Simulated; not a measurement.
System: TePd, space group P6_3/mmc (No. 194).

The given structure:
```
CELL_PARAMETERS angstrom
4.15210 0.00000 0.00000
-2.07605 3.59582 0.00000
0.00000 0.00000 5.67190
ATOMIC_POSITIONS crystal
Te 0.33333 0.66667 0.25000
Te 0.66667 0.33333 0.75000
Pd 0.00000 0.00000 0.00000
Pd 0.00000 0.00000 0.50000
```

How it was computed, with an electronic-structure code: biaxial strain in the xy plane and strain along z of a crystal, fractional coordinates fixed, by plane-wave density functional theory with PAW datasets, free energies less that of the undisturbed cell, pressure positive in compression. Level: PBEsol, no spin polarisation.

```
       setting                   value
   wave cutoff                  420 eV
        k mesh                 12×12×8
   occupations                Gaussian
smearing width                 0.15 eV
       k shift  (0, 0, 0) (mesh steps)
         start                as given
```

Describe the result: the map of the energy change and pressure over strain zz and strain xx = yy. The grid: strain zz −0.05, −0.025, 0, 0.025, 0.05 ; strain xx = yy −0.05, −0.025, 0, 0.025, 0.05.

At the origin the energy is lower than all eight neighbouring grid points, so a minimum lies at or close to the given structure. The energy change is least, 0 meV/atom, at strain zz of 0 and strain xx = yy of 0, and largest, 192 meV/atom, at strain zz of −0.05 and strain xx = yy of −0.05. Near the origin the softest direction lies along strain zz, turned by about 22° so that strain xx = yy takes the opposite sign; the curvature across the valley is 6.2 times that along it. The pressure is least, −11.98 GPa, at strain zz of 0.05 and strain xx = yy of 0.05, and largest, 24.79 GPa, at strain zz of −0.05 and strain xx = yy of −0.05.

Energy change (meV/atom); rows strain xx = yy, columns strain zz:
|  | −0.05 | −0.025 | 0 | 0.025 | 0.05 |
| --- | --- | --- | --- | --- | --- |
| −0.05 | 192 | 132 | 93 | 69 | 59 |
| −0.025 | 76 | 39 | 20 | 16 | 23 |
| 0 | 22 | 3 | 0 | 11 | 32 |
| 0.025 | 17 | 13 | 23 | 45 | 78 |
| 0.05 | 52 | 59 | 80 | 112 | 152 |

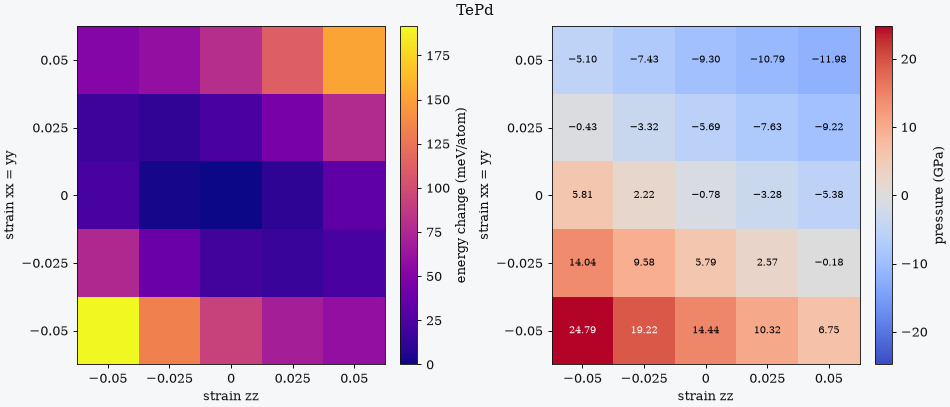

Limits of the calculation: reference crystal is not relaxed.

Cost: 25 of the runs behind this (PBEsol single point; inputs of 4 atoms) took 13 to 19 s of wall time each (median 16 s), on one thread of Arm Neoverse V1. Launch command: `dft run input.yaml --threads 1 --pin off --max-ram 2560MiB --backend cpu --events-out ev --progress --plain --runs-dir out`. The hosts were shared, so the times are rough. The program was a development build.
